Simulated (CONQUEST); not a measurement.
System: HfTe₂, space group P-3m1 (No. 164).

Starting cell:
```
CELL_PARAMETERS angstrom
3.99240 0.00000 0.00000
0.00000 6.91504 0.00000
0.00000 0.00000 7.03236
ATOMIC_POSITIONS crystal
Hf 0.00000 0.00000 0.00000
Hf 0.50000 0.50000 0.00000
Te 0.00000 0.33333 0.24730
Te 0.50000 0.83333 0.24730
Te 0.00000 0.66667 0.75270
Te 0.50000 0.16667 0.75270
```

Method: DFT in numerical atomic orbitals with pseudopotentials, no spin polarisation; energies at scaled volumes of the given cell, shape and fractions fixed, counted from the fit's minimum, third-order Birch-Murnaghan fit (CONQUEST 1.3). Level: PBE.

k mesh 7×4×4; occupations Fermi–Dirac; smearing width 0.05 eV; potentials PseudoDojo NC PBE; program settings basis DZP, grid points 40,72,72.

Predict the energy and pressure against volume. The volume takes the values 30.42, 31.06, 31.71, 32.36, 33.00, 33.65, 34.30 Å³/atom.

A third-order Birch–Murnaghan fit gives V0 = 32.75 Å³/atom, B0 = 59 GPa and B′ = 5.7. The energy is 36.02 meV/atom at volume 30.42 Å³/atom and 12.23 meV/atom at 34.30 Å³/atom; the lowest computed point is at volume 33.00 Å³/atom (0.43 meV/atom). The pressure falls from 5.27 GPa at volume 30.42 Å³/atom to −2.49 GPa at 34.30 Å³/atom, and changes sign near 32.75 Å³/atom.

```tsv
volume (Å³/atom)	energy (meV/atom)	pressure (GPa)
30.42	36.02	5.27
31.06	18.01	3.66
31.71	6.40	2.12
32.36	0.91	0.69
33.00	0.43	-0.44
33.65	4.27	-1.45
34.30	12.23	-2.49
```

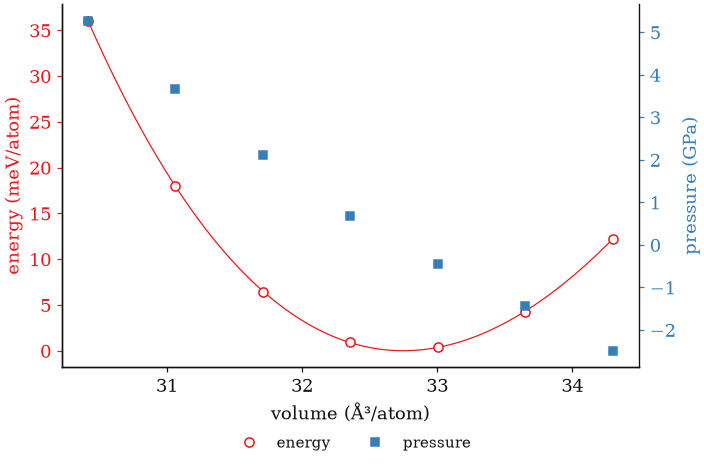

Note: shape and atomic fractions are frozen while scaling, which makes layered, chain and framework solids too stiff.

The PBE equation of state behind this took 11 min on one thread of Intel Xeon Platinum 8488C (Sapphire Rapids). The host was shared with other jobs, which can slow a run.
